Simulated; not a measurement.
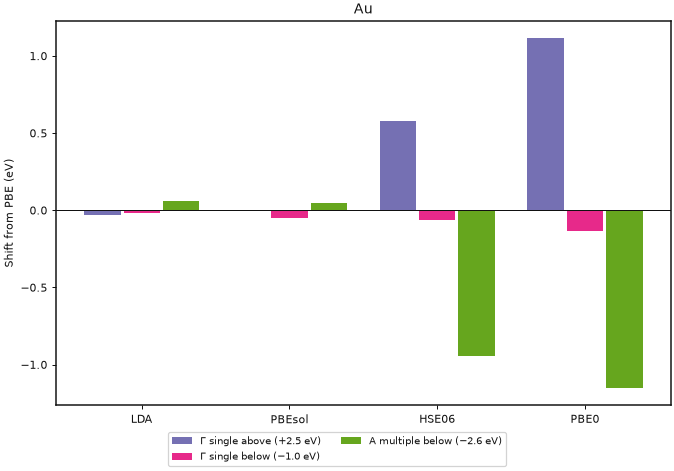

Levels near the Fermi level of hcp Au, space group P6_3/mmc, 2 atoms in the cell (a = 2.900 Å, c = 4.880 Å (hexagonal axes)), a metal, by five methods on one cell, as shifts from PBE. Each level is counted from the Fermi level of its run and named by k point, degeneracy (spin aside) and side; the legend gives its PBE energy.

Which method departs most from PBE, and how?

Answer. PBE0: it moves Γ single above by +1.11 eV, Γ single below by −0.14 eV and A multiple below by −1.15 eV. Exact exchange pushes filled levels down from the Fermi level and so widens the occupied bands.

| method | Γ single above (eV) | Γ single below (eV) | A multiple below (eV) |
| --- | --- | --- | --- |
| LDA | 2.45 | −0.97 | −2.50 |
| PBE | 2.49 | −0.96 | −2.56 |
| PBEsol | 2.49 | −1.01 | −2.51 |
| HSE06 | 3.07 | −1.02 | −3.50 |
| PBE0 | 3.60 | −1.09 | −3.71 |

Settings. LDA: built-in PAW, 11×11×6 k mesh, 420 eV cutoff, Fermi-Dirac smearing of 0.05 eV. PBE: built-in PAW, 11×11×6 k mesh, 420 eV cutoff, Fermi-Dirac smearing of 0.05 eV. PBEsol: built-in PAW, 11×11×6 k mesh, 420 eV cutoff, Fermi-Dirac smearing of 0.05 eV. HSE06: built-in PAW, 6×6×4 k mesh, 420 eV cutoff, Fermi-Dirac smearing of 0.05 eV. PBE0: built-in PAW, 6×6×4 k mesh, 420 eV cutoff, Fermi-Dirac smearing of 0.05 eV. No run carries moments or holds spin-orbit coupling.

Spin-orbit coupling is left out, which matters for Au. This isn't the form of Au at room conditions, which is fcc. LDA, PBEsol, HSE06 and PBE0: the PAW data sets were made with another functional. HSE06 and PBE0: the k mesh is coarse, so the values aren't converged, least of all with exact exchange. PBE0: unscreened exact exchange wrongly thins out the states at the Fermi level of a metal. The meshes or smearings differ, which moves the Fermi levels.

Wall times with 2 atoms in the input: PBEsol single point, 1.8 s on one thread; PBE single point, 2.6 s on 2 threads; LDA single point, 5.6 s on 2 threads; HSE06 single point, 15 s on one NVIDIA H100 GPU, with 2 threads; PBE0 single point, 64 s on 2 threads. They ran on 1 to 2 threads of various AMD EPYC and Intel Xeon processors, plus one NVIDIA H100 GPU for one of the runs. Each time covers all that its run computed. The hosts were shared, and the program was a development build.
